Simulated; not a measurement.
A series of calculations on BP

## 1. Relaxation

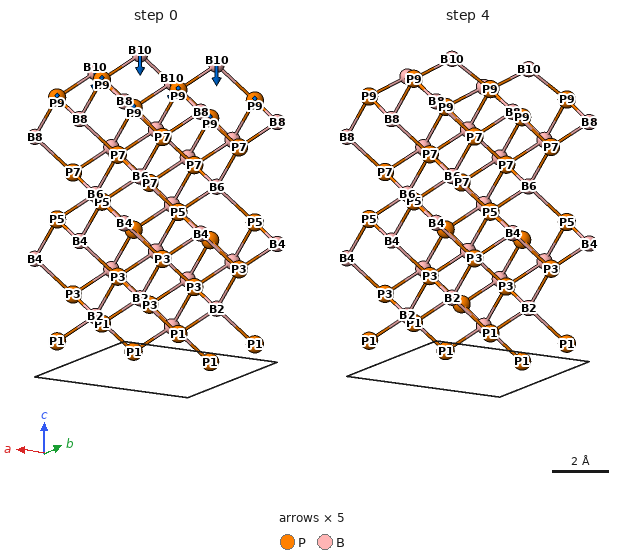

The structure of a slab of composition BP (cut from the F-43m phase) before (left) and after (right) a relaxation, at one scale. The blue arrows give the displacements, magnified 5 times.

Style: ball-and-stick. Shown: the 2 × 2 repeat of the cell, outlined in the plane, without the vacuum, from a free direction.

Case: (1 0 0) slab, atoms relaxed. The slab is the (1 0 0) face of BP.

Theory: DFT PBE, scalar-relativistic, plane waves, PAW. Set-up: plane-wave cutoff 420 eV; k-point mesh 8 × 8 × 1; occupations gaussian; smearing width 0.05 eV; no spin polarisation; dipole correction; atoms relaxed in a fixed cell; force threshold 0.02 eV/Å; at most 60 steps.

### Describe what moved and what it gained.

The atom that moves furthest relative to the layer's centre is B10 (0.16 Å along the normal (−c)). Largest moves by element: B 0.16 Å, P 0.04 Å. The cell doesn't change. Some distances before and after: P9–B10 1.969 → 1.862 Å, B8–P9 1.969 → 1.991 Å, P7–B8 1.969 → 1.960 Å. Bond angles that change, for instance: P9–B10–P9 109.5° → 119.5°, B10–P9–B10 109.5° → 119.5°, B8–P9–B10 109.5° → 107.3°. Over 4 geometry steps the energy falls by 0.190 eV per cell of the calculation. Largest force component: 1.8 eV/Å at the start, 0.0058 eV/Å at the end.

## 2. Relaxation

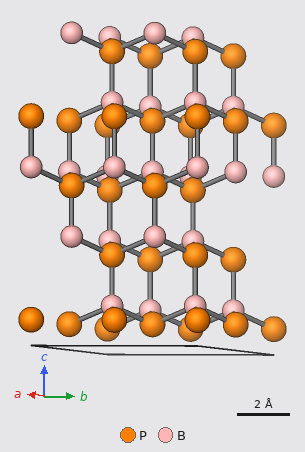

A slab of composition BP (cut from the F-43m phase), before the relaxation. Style: ball-and-stick. Shown: the 2 × 2 repeat of the cell, outlined in the plane, without the vacuum, from a free direction.

Case: (1 1 1) slab, atoms relaxed. The slab is the (1 1 1) face of BP.

All numbers below come from DFT PBE, scalar-relativistic, plane waves, PAW.

The input:
```yaml
crystal:
  lattice:
    - [3.2161364111, 0.0, 0.0]
    - [-1.6080682055, 2.785255834, 0.0]
    - [0.0, 0.0, 26.1603486296]
  atoms:
    - { symbol: P, position: [0.0, 0.0, 0.286693427] }
    - { symbol: B, position: [0.3333333333, 0.6666666667, 0.3117883179] }
    - { symbol: P, position: [0.3333333333, 0.6666666667, 0.3870729908] }
    - { symbol: B, position: [0.6666666667, 0.3333333333, 0.4121678817] }
    - { symbol: P, position: [0.6666666667, 0.3333333333, 0.4874525545] }
    - { symbol: B, position: [0.0, 0.0, 0.5125474455] }
    - { symbol: P, position: [0.0, 0.0, 0.5878321183] }
    - { symbol: B, position: [0.3333333333, 0.6666666667, 0.6129270092] }
    - { symbol: P, position: [0.3333333333, 0.6666666667, 0.6882116821] }
    - { symbol: B, position: [0.6666666667, 0.3333333333, 0.713306573] }
basis:
  ecutwfc: 420
kpoints:
  mp_grid: { grid: [9, 9, 1] }
hamiltonian:
  xc: pbe
scf:
  occupations: { method: gaussian, width: 0.05 }
output:
  forces: true
  eigenvalues: true
relax:
  adjacent_minimum: "off"
  f_tol: 0.02
  max_steps: 60
efield:
  axis: 3
  dipole_correction: true
  ramp_width: 0.04
```

Run as
```bash
dft run input.yaml --threads 1 --pin off --max-ram 2560MiB --backend cpu --events-out ev --progress --plain --runs-dir out
```

> What does the optimiser find from here?

Over 5 accepted moves (6 points after the start) the energy falls by 0.438 eV per cell of the calculation. Largest force component: 2.5 eV/Å at the start, 0.017 eV/Å at the end. 1 step only repeated the SCF at the same geometry. The atom that moves furthest relative to the layer's centre is B10 (0.27 Å along the normal (−c)). Largest moves by element: B 0.27 Å, P 0.12 Å. The cell stays as it was. Among the contacts that change: B8–P9 1.969 → 2.060 Å, P9–B10 1.969 → 1.881 Å, P1–B2 1.969 → 1.932 Å, B2–P3 1.969 → 1.995 Å. Among the angles between lasting bonds that change: B8–P9–B10 109.5° → 99.2°, B10–P9–B10 109.5° → 117.5°, P9–B10–P9 109.5° → 117.5°. The run took 34 s on 1 thread of Intel(R) Xeon(R) 6975P-C (Granite Rapids) (shared host), peak memory 0.47 GiB.

Step by step:

| step | E − E(0), meV/atom | largest force component, eV/Å | note |
| --- | --- | --- | --- |
| 0 | 0.00 | 2.4950 |  |
| 1 | -31.24 | 1.4230 |  |
| 2 | -32.01 | 0.7938 |  |
| 3 | -41.31 | 0.5781 |  |
| 4 | -43.76 | 0.1000 |  |
| 5 | -43.82 | 0.0168 |  |
| 6 | -43.82 | 0.0168 | same geometry, SCF repeated |

The end point in the same view:

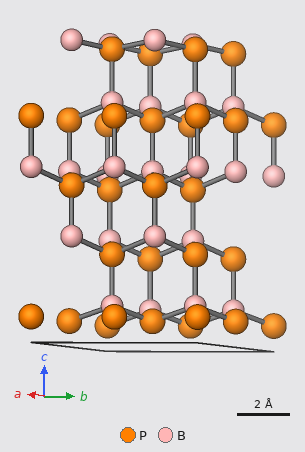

## 3. A change

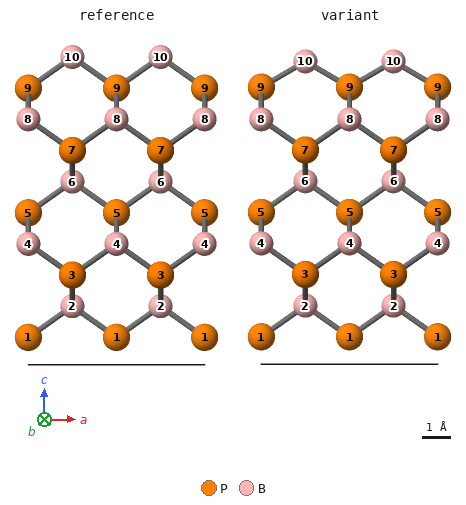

Left: a (1 0 0) slab of BP as cut from the relaxed bulk. Right: the same structure after one change, at the same scale. Style: ball-and-stick. Shown: the 2 × 2 repeat of the cell, outlined in the plane, without the vacuum, along the b axis.

The calculation used an electronic-structure code, DFT PBE, scalar-relativistic, plane waves, PAW. Set-up: plane-wave cutoff 420 eV; occupations gaussian; no spin polarisation. The k-mesh is chosen for each cell (10×10×10, 8×8×1). Smearing widths differ between the runs.

The atoms of the slab are relaxed at the bulk's in-plane cell.

Question: What does the change do?

Answer: The surface energy (mean of the two faces) falls from 3.87 to 3.72 J/m². The top spacing, between the B and P planes, goes from 1.14 to 0.94 Å (−17.5 %), the bottom one (P to B) from 1.14 to 1.14 Å (0.0 %). The work function of the top face goes from 5.80 to 5.42 eV. The cell doesn't change. B10 moves most relative to the layer's centre: 0.16 Å along the normal (−c). By element the largest moves are B 0.16 Å, P 0.04 Å. Near-neighbour distances before and after: B–P 1.969 → 1.862 to 1.991 Å.

## 4. A change

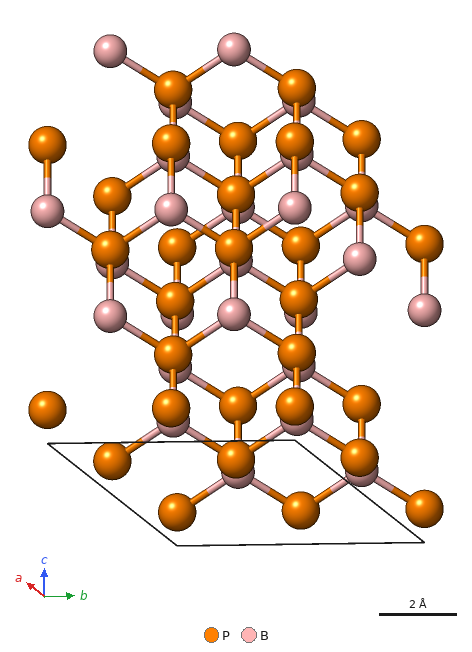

Reference structure: a (1 1 1) slab of BP as cut from the relaxed bulk. A ball-and-stick model of the 2 × 2 repeat of the cell, outlined in the plane, without the vacuum, seen from a free direction.

Computed with DFT PBE, scalar-relativistic, plane waves, PAW. Set-up: plane-wave cutoff 420 eV; occupations gaussian; no spin polarisation. The k-mesh is chosen for each cell (10×10×10, 9×9×1). Smearing widths differ between the runs.

Change: The atoms of the slab are relaxed at the bulk's in-plane cell.

Input file:

The input is the one shown above.

What does the calculation give for the changed structure?

Answer. The surface energy (mean of the two faces) falls from 2.89 to 2.49 J/m². The top spacing, between the B and P planes, goes from 0.66 to 0.30 Å (−54.4 %), the bottom one (P to B) from 0.66 to 0.53 Å (−18.7 %). The work function of the top face goes from 4.72 to 4.08 eV. The lattice vectors keep their values. The atom that moves furthest relative to the layer's centre is B10 (0.27 Å along the normal (−c)). Largest moves by element: B 0.27 Å, P 0.12 Å. Among the bonded contacts that change: B–P 1.969 → 1.881 to 2.060 Å.

The changed structure in the same view:

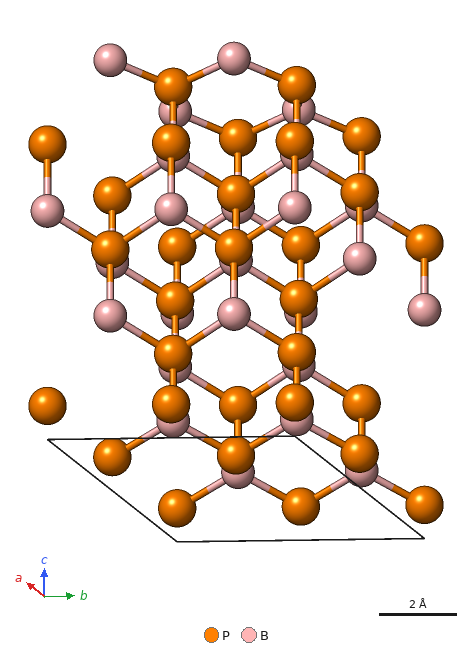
